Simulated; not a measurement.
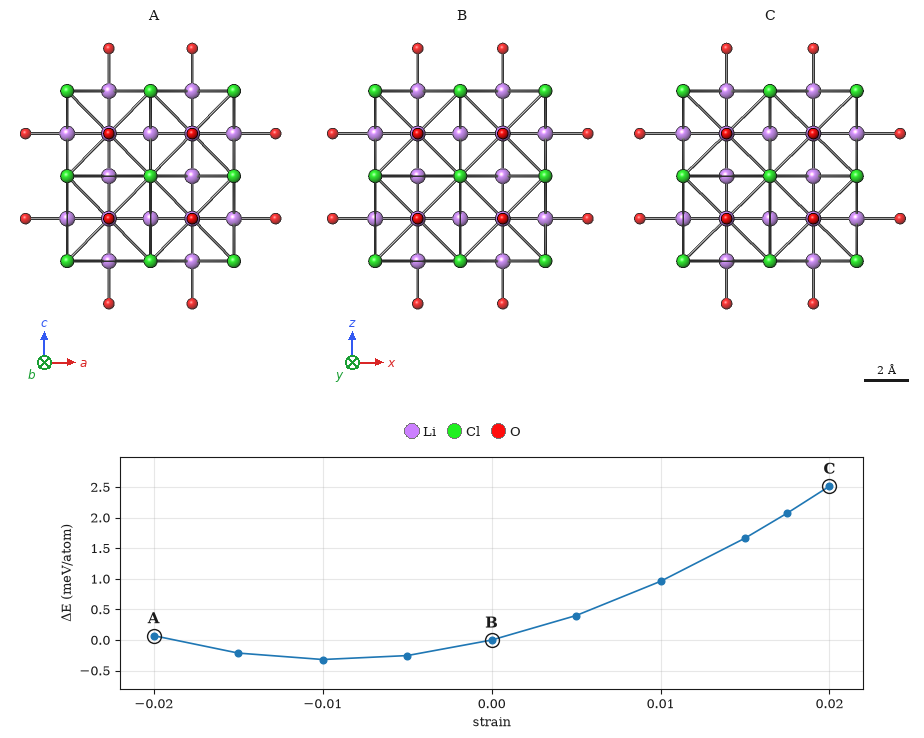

Energy scan for crystalline Li₃ClO (Pm-3m), in which the cell is strained along x alone, with the atoms kept at their fractional coordinates. x, y and z are the Cartesian axes of the input. The lettered frames are marked on the plot. A ball-and-stick model of the cell of the calculation, repeated 2 × 1 × 2 with one cell outlined, seen along the b axis.

All numbers below come from an electronic-structure code, DFT PBE, scalar-relativistic, plane waves, PAW. (plane-wave cutoff 420 eV; k-point mesh 6 × 6 × 6; occupations gaussian; smearing width 0.05 eV; no spin polarisation). Energies (free energies at the smearing named) are counted from the cell as listed in its source, which wasn't relaxed.

### What does the scan show?

Of the computed points the lowest is at the strain −0.01, −0.32 meV/atom. At the ends of the scan the energy is 0.07 meV/atom (−0.02) and 2.51 meV/atom (0.02). The unrelaxed reference is under a pressure of −0.9 GPa, which tilts the curve. The distortion takes the space group from Pm-3m to P4/mmm. At the strain −0.02 the cell of the drawing goes a 3.908 → 3.830 Å.

The computed points:

```
 strain  ΔE (meV/atom)
−0.0200           0.07
−0.0150          −0.21
−0.0100          −0.32
−0.0050          −0.25
 0.0000           0.00
 0.0050           0.40
 0.0100           0.96
 0.0150           1.66
 0.0175           2.07
 0.0200           2.51
```

Time and hardware: 10 of the runs behind this (PBE single point; inputs of 5 atoms) took 1.6 to 2.8 s of wall time each (median 2.8 s), on one thread (processor not recorded). Launch command: `dft run input.yaml --threads 1 --pin off --max-ram 1228MiB --backend cpu --events-out ev --progress --plain --runs-dir out`. The program was a development build.
